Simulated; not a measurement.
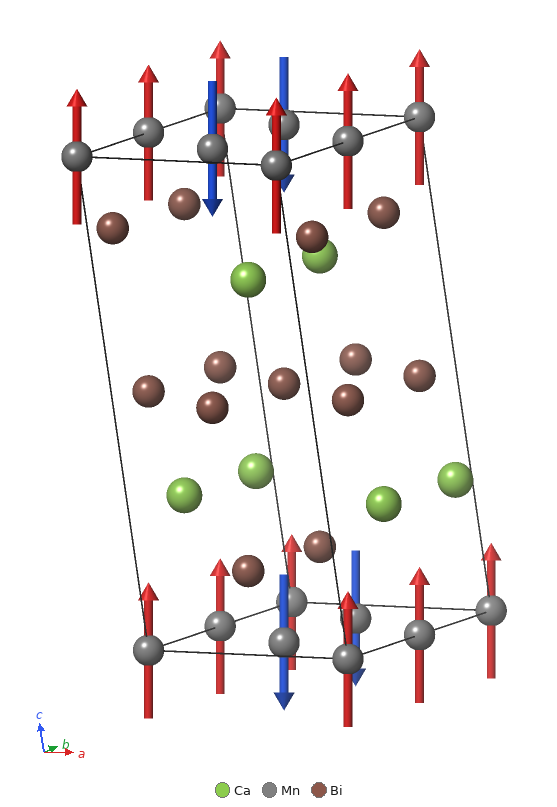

An orthographic spheres-only view of the structure, slightly off an axis. One cell (the run's own, in a reduced setting) is outlined, and atoms on its boundary appear in each equivalent place. Arrows are the site magnetic moments above 0.25 μB; longer means larger, and red and blue are up and down (without spin-orbit coupling the axis itself is arbitrary).

This is the lowest state found for CaMnBi2. All computed values are from DFT, PAW plane waves, PBE. Settings: a cutoff energy of 420 eV, k-points about 0.34 Å⁻¹ apart, Gaussian smearing of 0.027 eV, collinear spins.

Classify the order and state the moments.

Answer. Antiferromagnetic (within this cell). Site moments: 2 Mn +4.0 μB and 2 Mn −4.0 μB. The net spin moment of the whole cell is 0.0 μB.

About the cell: it is a structure as deposited in the Crystallography Open Database, scaled to 104.3 % of the listed volume, and it is unrelaxed. It was the input of a calculation with the program.

Run time: the run behind this (16 atoms in its input) needed 2.9 min of wall time on 2 threads (processor not recorded). The program was a development build.
